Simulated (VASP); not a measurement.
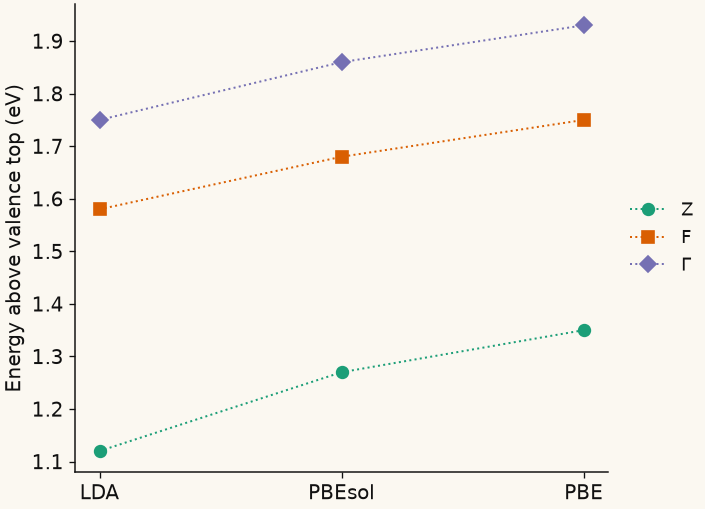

Lowest conduction level at each named k point, counted from the valence-band top at Z, by several methods on one cell of GaSe, space group R3m, 4 atoms in the primitive cell; a = 3.774 Å, c = 26.114 Å (hexagonal axes). All runs are without spin-orbit coupling and carry no moments. In reduced coordinates of the cell that was run, Z is (0.5, 0.5, 0.5) and F is (0.5, 0.5, 0).

```
method  program  Z (eV)  F (eV)  Γ (eV)
   LDA     VASP    1.12    1.58    1.75
PBEsol     VASP    1.27    1.68    1.86
   PBE     VASP    1.35    1.75    1.93
```

Q: What does TB-mBJ give? It was run as: TB-mBJ, VASP PAW PBE potentials, release 64 (Se, Ga_d), 8×8×8 k mesh, 520 eV cutoff, Gaussian smearing of 0.02 eV (VASP 6.6.1).

A: A meta-GGA of this kind opens the gap over the LDA and GGA values shown, the highest of which is 1.35 eV (PBE) at Z. TB-mBJ gives 2.44 eV at Z, 2.53 eV at F and 2.81 eV at Γ, which is +1.09 eV from PBE at Z.

Q: Does TB-mBJ shift these levels rigidly from PBE?

A: The shifts are +1.09 eV at Z, +0.78 eV at F and +0.88 eV at Γ, and at points that aren't plotted +0.70 eV (L): over the named points that both runs hold, a spread of 0.39 eV on a mean of 0.86 eV, so one shift doesn't describe them.

Q: How do the methods rank at Z?

A: From low to high: LDA 1.12, PBEsol 1.27, PBE 1.35, TB-mBJ 2.44 eV.

Settings. LDA: VASP PAW LDA potentials, release 64 (Se, Ga_d), 8×8×8 k mesh, 520 eV cutoff, Gaussian smearing of 0.02 eV (VASP 6.6.1). PBEsol: VASP PAW PBE potentials, release 64 (Se, Ga), 8×8×8 k mesh, 500 eV cutoff, Gaussian smearing of 0.1 eV (VASP). PBE: VASP PAW PBE potentials, release 64 (Se, Ga), 8×8×8 k mesh, 500 eV cutoff, Gaussian smearing of 0.1 eV (VASP 6.6.1).

Spin-orbit coupling is left out, which matters for Se. Most measured crystals of this composition in the Crystallography Open Database have another space group (No. 187). LDA, GGA and most meta-GGA functionals understate gaps. PBEsol and TB-mBJ: the PAW data sets were made with another functional. PBEsol and PBE: the potentials hold the d shell of Ga in the core, which widens gaps. TB-mBJ: this is a model potential built to give gaps, with no total energy. In reduced coordinates of the cell that was run, L is (0.5, 0, 0).

Wall-clock times with 4 atoms in the input: PBE single point, 5.5 min; PBEsol single point, 7.3 min; LDA band structure, 14 min; TB-mBJ band structure, 44 min. They ran on one MPI rank of Intel Xeon 6975P-C (Granite Rapids) or Intel Xeon Platinum 8559C (Emerald Rapids). Launch command: `mpirun -np 1 vasp_std > vasp.out`. Each time covers all that its run computed. The hosts were shared with other jobs, which can slow a run.
